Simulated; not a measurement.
System: CaSe, space group Fm-3m (No. 225).

Structure:
```
CELL_PARAMETERS angstrom
0.00000 2.95600 2.95600
2.95600 0.00000 2.95600
2.95600 2.95600 0.00000
ATOMIC_POSITIONS crystal
Ca 0.00000 0.00000 0.00000
Se 0.50000 0.50000 0.50000
```

How it was computed, with an electronic-structure code: homogeneous strain of a crystal along one Voigt pattern with engineering shear, fractional coordinates fixed, by plane-wave density functional theory with PAW datasets, free energies less that of the undisturbed cell; scalar-relativistic. Level: LDA, no spin polarisation.

```tsv
setting	value
wave cutoff	420 eV
k mesh	8×8×8
occupations	Gaussian
smearing width	0.05 eV
k shift	(0, 0, 0) (mesh steps)
start	as given
strain pattern	(0, 0, 0, 0, 1, 0) (xx yy zz yz xz xy with engineering shear)
```

The points at strain −0.03, −0.01, 0.02 and 0.04 follow from computed ones by symmetry.

What does the calculation give for the energy change and tensile stress summed over the strain pattern against strain? The strain takes the values −0.040, −0.030, −0.020, −0.010, 0.000, 0.005, 0.010, 0.015, 0.020, 0.025, 0.030, 0.035, 0.040.

The energy change is 3.43 meV/atom at strain −0.040 and 3.43 meV/atom at 0.040; the lowest computed point is at strain 0.000 (0.00 meV/atom). The tensile stress summed over the strain pattern rises from −1.129 GPa at strain −0.040 to 1.129 GPa at 0.040, and changes sign near 0.000. The slope of stress against strain at the start, which at zero pressure is the clamped-ion constant C55, is 28.1 GPa. The second derivative of tensile stress is 0 GPa.

| strain | energy change (meV/atom) | tensile stress summed over the strain pattern (GPa) |
| --- | --- | --- |
| −0.040 | 3.43 | −1.129 |
| −0.030 | 1.93 | −0.845 |
| −0.020 | 0.86 | −0.563 |
| −0.010 | 0.21 | −0.281 |
| 0.000 | 0.00 | 0.000 |
| 0.005 | 0.05 | 0.141 |
| 0.010 | 0.21 | 0.281 |
| 0.015 | 0.48 | 0.422 |
| 0.020 | 0.86 | 0.563 |
| 0.025 | 1.34 | 0.704 |
| 0.030 | 1.93 | 0.845 |
| 0.035 | 2.63 | 0.987 |
| 0.040 | 3.43 | 1.129 |

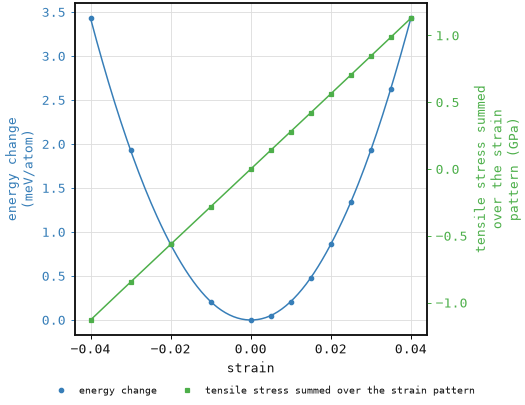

Caveats: reference crystal is not relaxed.

Time and hardware: 9 of the runs behind this (LDA single point; inputs of 2 atoms) took 0.9 to 2.7 s of wall time each (median 2.3 s), on one thread (processor not recorded). Launch command: `dft run input.yaml --threads 1 --pin off --max-ram 1228MiB --backend cpu --events-out ev --progress --plain --runs-dir out`. The program was a development build.
